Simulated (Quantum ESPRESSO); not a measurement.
Geometry relaxation, with input and output: BaTiO$_{3}$

System: BaTiO$_{3}$ (P4mm, 5 atoms in the cell).
Method: Kohn-Sham DFT of a periodic cell, RPBE, SG15 PBE 1.2, spin-polarised (Quantum ESPRESSO 7.5).

The structure derives from an entry of the Crystallography Open Database.

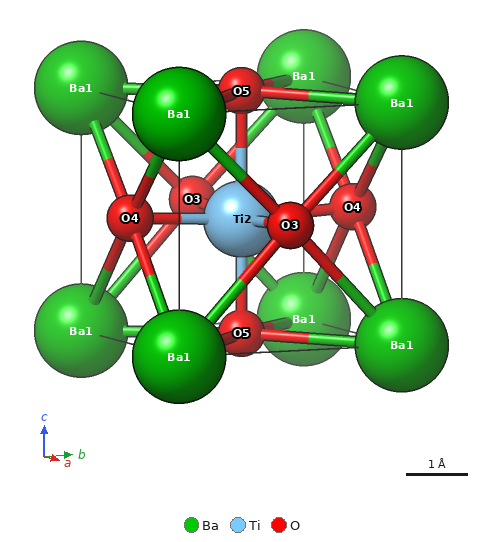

**Figure 1.** The starting structure (ball-and-stick view of the cell of the calculation, seen slightly off an axis; atoms are numbered from 1 in the order of the input).

## Input
```python
import numpy as np
from ase.calculators.espresso import Espresso, EspressoProfile
import spglib
from ase import Atoms
from ase.io import read

atoms = read('BaTiO3.cif')
cell, pos, num = spglib.standardize_cell((atoms.cell[:], atoms.get_scaled_positions(), atoms.numbers), to_primitive=True, symprec=1e-4)
atoms = Atoms(numbers=num, cell=cell, scaled_positions=pos, pbc=True)
start = {'Ba': 0.0, 'Ti': 1.0, 'O': 0.0}
atoms.set_initial_magnetic_moments([start[e] for e in atoms.get_chemical_symbols()])

input_data = {
    'control': {'calculation': 'scf', 'prefix': 'pwscf', 'outdir': './tmp', 'tprnfor': True, 'tstress': True, 'disk_io': 'low'},
    'system': {'ecutwfc': 70.0, 'nbnd': 31, 'input_dft': 'rpbe', 'occupations': 'smearing', 'smearing': 'fd', 'degauss': 0.00367493, 'nspin': 2},
    'electrons': {'conv_thr': 1e-09, 'electron_maxstep': 120, 'mixing_beta': 0.3},
}
pseudopotentials = {'Ti': 'Ti_ONCV_PBE-1.2.upf', 'O': 'O_ONCV_PBE-1.2.upf', 'Ba': 'Ba_ONCV_PBE-1.2.upf'}
profile = EspressoProfile(command='pw.x', pseudo_dir='pseudo')
dft = Espresso(profile=profile, input_data=input_data, pseudopotentials=pseudopotentials, kpts=(3, 3, 3), koffset=(0, 0, 0))
atoms.calc = dft

from ase.optimize import BFGSLineSearch
done = BFGSLineSearch(atoms, trajectory='opt.traj').run(fmax=0.02, steps=30)
print('converged', done)
print(f'energy {atoms.get_potential_energy():.8f} eV')
print('forces (eV/A)')
print(np.round(atoms.get_forces(), 6))
print('stress (eV/A^3, Voigt)')
print(np.round(atoms.get_stress(), 8))
print(f'Fermi level {dft.get_fermi_level():.4f} eV')
```

## File BaTiO3.cif
```
data_BaTiO3
_cell_length_a 3.99980000
_cell_length_b 3.99980000
_cell_length_c 4.01800000
_cell_angle_alpha 90.00000000
_cell_angle_beta 90.00000000
_cell_angle_gamma 90.00000000
_space_group_name_H-M_alt 'P4mm'
_space_group_name_Hall 'P 4 -2'
_space_group_IT_number 99
loop_
_space_group_symop_operation_xyz
'x,y,z'
'-y,x,z'
'-x,-y,z'
'y,-x,z'
'-x,y,z'
'y,x,z'
'x,-y,z'
'-y,-x,z'
loop_
_atom_site_label
_atom_site_type_symbol
_atom_site_symmetry_multiplicity
_atom_site_Wyckoff_symbol
_atom_site_fract_x
_atom_site_fract_y
_atom_site_fract_z
_atom_site_occupancy
Ba1 Ba 1 a 0.0000000000 0.0000000000 0.0000000000 1
Ti1 Ti 1 b 0.5000000000 0.5000000000 0.4900000000 1
O1 O 2 c 0.0000000000 0.5000000000 0.5170000000 1
O2 O 1 b 0.5000000000 0.5000000000 0.0190000000 1
```

Hardware: 1 thread of Arm Neoverse V1, 24 GiB of memory available, shared host.

Command:
```bash
OMP_NUM_THREADS=1 python run.py
```

## What the program printed
```
Step[ FC]          Energy          fmax
BFGSLineSearch:    0[  0]    -3585.510395       0.4988
BFGSLineSearch:    1[  2]    -3585.529130       0.1448
BFGSLineSearch:    2[  4]    -3585.530942       0.0641
BFGSLineSearch:    3[  5]    -3585.531324       0.0154
converged True
energy -3585.53132350 eV
forces (eV/A)
[[ 0.        0.       -0.015382]
 [ 0.        0.        0.011443]
 [ 0.        0.        0.000634]
 [ 0.        0.        0.000634]
 [ 0.        0.        0.002672]]
stress (eV/A^3, Voigt)
[-0.02034913 -0.02034913 -0.0464147  -0.         -0.         -0.        ]
Fermi level 11.2690 eV
```

## Trajectory as extended XYZ (Å, eV, eV/Å), 4 frames, from step=0 to step=3
```
5
Lattice="3.9998 0.0000 0.0000 0.0000 3.9998 0.0000 0.0000 0.0000 4.0180" Properties=species:S:1:pos:R:3:forces:R:3 step=0 energy=-3585.51039
Ba    0.0000    0.0000    0.0000    0.0000   0.0000   0.0236
Ti    1.9999    1.9999    1.9688    0.0000   0.0000  -0.4988
O     0.0000    1.9999    2.0773    0.0000   0.0000   0.0296
O     1.9999    0.0000    2.0773    0.0000   0.0000   0.0296
O     1.9999    1.9999    0.0763    0.0000   0.0000   0.4162
5
Lattice="3.9998 0.0000 0.0000 0.0000 3.9998 0.0000 0.0000 0.0000 4.0180" Properties=species:S:1:pos:R:3:forces:R:3 step=1 energy=-3585.52913
Ba    0.0000    0.0000    0.0015    0.0000   0.0000  -0.0750
Ti    1.9999    1.9999    1.9369    0.0000   0.0000  -0.1448
O     0.0000    1.9999    2.0792    0.0000   0.0000   0.0752
O     1.9999    0.0000    2.0792    0.0000   0.0000   0.0752
O     1.9999    1.9999    0.1030    0.0000   0.0000   0.0696
5
Lattice="3.9998 0.0000 0.0000 0.0000 3.9998 0.0000 0.0000 0.0000 4.0180" Properties=species:S:1:pos:R:3:forces:R:3 step=2 energy=-3585.53094
Ba    0.0000    0.0000   -0.0050    0.0000   0.0000  -0.0641
Ti    1.9999    1.9999    1.9260    0.0000   0.0000   0.0396
O     0.0000    1.9999    2.0855    0.0000   0.0000   0.0251
O     1.9999    0.0000    2.0855    0.0000   0.0000   0.0251
O     1.9999    1.9999    0.1077    0.0000   0.0000  -0.0258
5
Lattice="3.9998 0.0000 0.0000 0.0000 3.9998 0.0000 0.0000 0.0000 4.0180" Properties=species:S:1:pos:R:3:forces:R:3 step=3 energy=-3585.53132
Ba    0.0000    0.0000   -0.0118    0.0000   0.0000  -0.0154
Ti    1.9999    1.9999    1.9270    0.0000   0.0000   0.0114
O     0.0000    1.9999    2.0886    0.0000   0.0000   0.0006
O     1.9999    0.0000    2.0886    0.0000   0.0000   0.0006
O     1.9999    1.9999    0.1075    0.0000   0.0000   0.0027
```

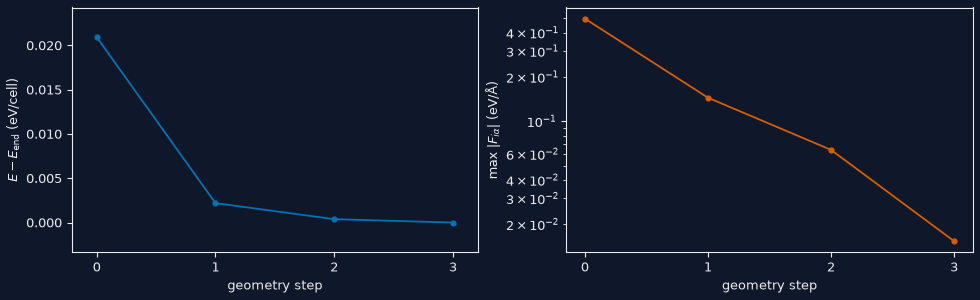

**Figure 2.** Progress of the relaxation, step by step (steps are counted from 0).

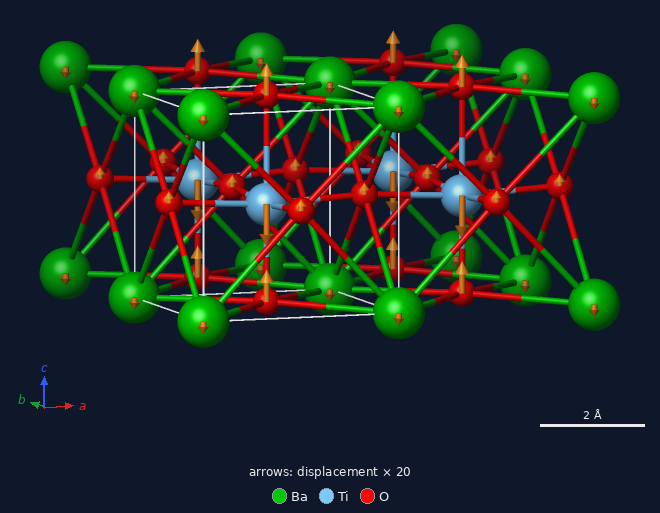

**Figure 3.** The starting structure with the displacements as orange arrows, magnified 20 times (ball-and-stick view of the cell of the calculation, repeated 2 × 2 × 1, seen slightly off an axis). The energy falls by 20.9 meV per cell of the calculation in 3 geometry steps. The largest force component goes from 0.5 to 0.015 eV/Å. The largest move is that of Ti2, 0.042 Å. Largest moves by element: Ti 0.042 Å, O 0.031 Å, Ba 0.012 Å. The cell stays as it was. Among the contacts that change: Ti2–O5 1.892 → 1.819 Å, Ba1–O3 2.884 → 2.900 Å. Among the angles that change: Ti2–O3–Ti2 173.8° → 170.8°, O3–Ti2–O3 173.8° → 170.8°. The space group stays P4mm (No. 99). (Atoms are counted from 1 in the order of the input.)

## Key numbers

```json
{"quantity": "outcome", "value": "converged"}
{"quantity": "space group (tolerance 0.01 Å)", "value": "P4mm (99)"}
{"quantity": "electrons treated", "value": "40"}
{"quantity": "free energy", "value": "−3585.5316 eV"}
{"quantity": "Fermi energy", "value": "11.269 eV"}
{"quantity": "gap on the k-point mesh", "value": "2.22 eV"}
{"quantity": "net moment of the cell", "value": "0.00 μB"}
{"quantity": "integrated absolute moment", "value": "0.00 μB"}
{"quantity": "pressure", "value": "4.65 GPa"}
{"quantity": "final volume", "value": "64.28 Å³"}
{"quantity": "largest force (length of the vector) at the end", "value": "0.015 eV/Å"}
{"quantity": "final cell", "value": "a = 4.000 Å, b = 4.000 Å, c = 4.018 Å, α = 90.00°, β = 90.00°, γ = 90.00°"}
{"quantity": "wall time", "value": "4.3 min"}
{"quantity": "peak memory", "value": "0.11 GiB"}
```

Also noted for this run: potentials made for another functional. Points of doubt noted for this run: coarse mesh; potentials made for another functional.
